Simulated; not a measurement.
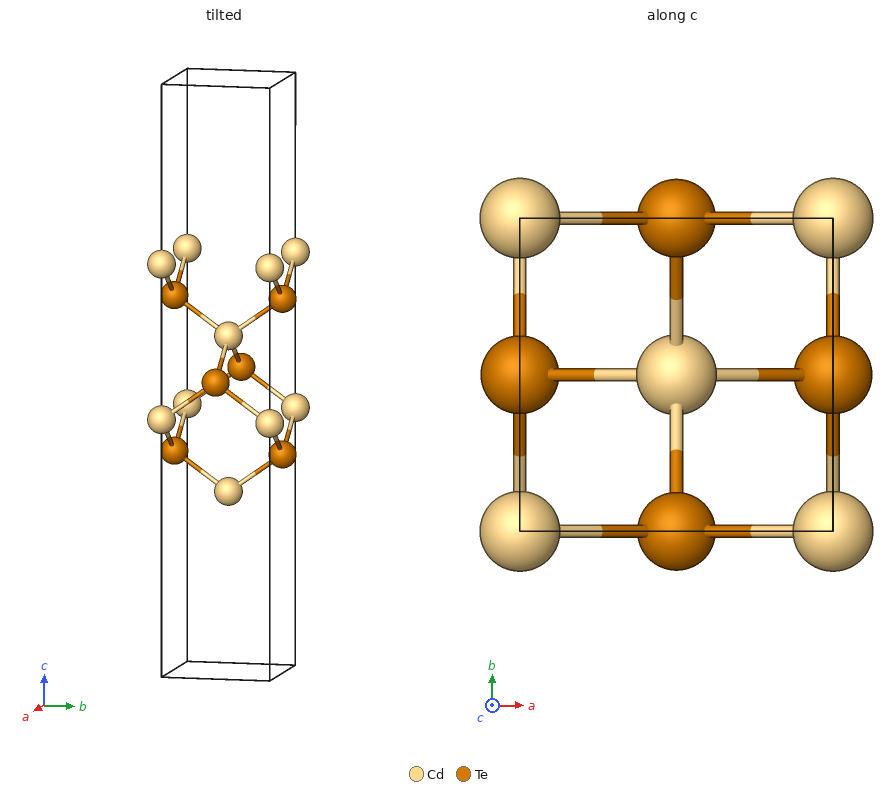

Ball-and-stick drawing of the structure, looking slightly off an axis and along the c axis. The wireframe shows the simulation cell.

Chemical formula Cd₄Te₃. Counting shared atoms by their share gives 4 Cd, 3 Te, or 7 atoms. Each Te atom is coordinated by four Cd in a tetrahedral arrangement. Cd takes two kinds of site: two a cell with two Te in a bent arrangement; two a cell with four Te in a tetrahedral arrangement. The contacts within bonding distance build Cd4Te3 layers parallel to (001).

The initial geometry was a structure based on an entry of the Crystallography Open Database, from which, or from its relaxed cell, a slab was cut. Earlier steps of the study may have refined or changed the cell and positions. The program was used for an electronic-structure calculation on it.

Run time: the PBEsol single point behind this (7 atoms in its input) took 81 s of wall time on one thread of Arm Neoverse V2, with a peak memory of 0.84 GiB. The host was shared with other jobs. The program was a development build.
